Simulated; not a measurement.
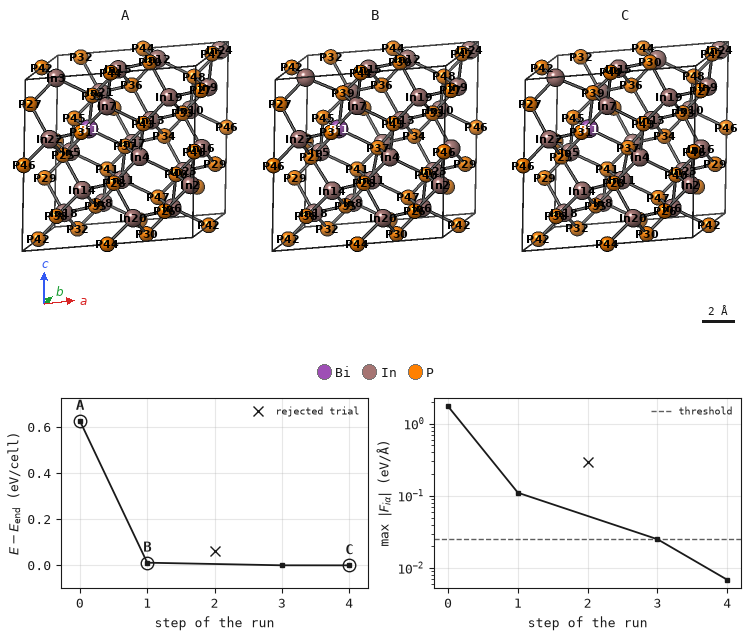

Frames of a relaxation of a defect cell of composition In₂₃BiP₂₄, marked on the history of the run. The picture is a ball-and-stick view of the cell of the calculation (origin shifted), seen slightly off an axis.

Case: Bi on a In site (b), charge +0, atoms relaxed at the host's cell.

Level of theory: DFT PBE, scalar-relativistic, plane waves, PAW. Set-up: plane-wave cutoff 420 eV; k-point mesh 2 × 2 × 2; occupations gaussian; smearing width 0.01 eV; mesh shifted by (0.5, 0.5, 0.5); no spin polarisation; atoms relaxed in a fixed cell; force threshold 0.025 eV/Å; at most 45 steps.

> What happens along the run?

The largest moves, 0.20 Å, are those of P37, P39 and P45. P37 goes roughly along [3 1 −2]. Largest moves by element: P 0.20 Å, In 0.05 Å, Bi 0.02 Å. The cell stays as it was. Among the contacts that change: Bi1–P25 2.587 → 2.782 Å, Bi1–P37 2.578 → 2.767 Å, In13–P37 2.587 → 2.564 Å, In10–P46 2.578 → 2.565 Å. Among the angles between lasting bonds that change: P38–In3–P39 109.3° → 105.0°, In5–P45–In21 109.6° → 113.4°, P25–In14–P38 109.6° → 105.8°. The energy falls by 0.627 eV per cell of the calculation in 3 accepted moves (4 points after the start). Largest force component: 1.7 eV/Å at the start, 0.0069 eV/Å at the end. The line search rejected the trial step at point 2 of the run, counted from 0. From step 0 to 1: P atoms move most (0.19 Å), energy −0.616 eV per cell of the calculation. From step 1 to 4: In12 moves most (0.03 Å), energy −11.5 meV per cell of the calculation.

Run time: the PBE relaxation behind this (48 atoms in its input) took 4.1 min of wall time on 4 threads of Arm Neoverse V1, with a peak memory of 3.3 GiB. Command: `dft run input.yaml --threads 4 --pin off --max-ram 6144MiB --backend cpu --events-out ev --progress --plain --runs-dir out`. The machine was shared, and the program was a development build.
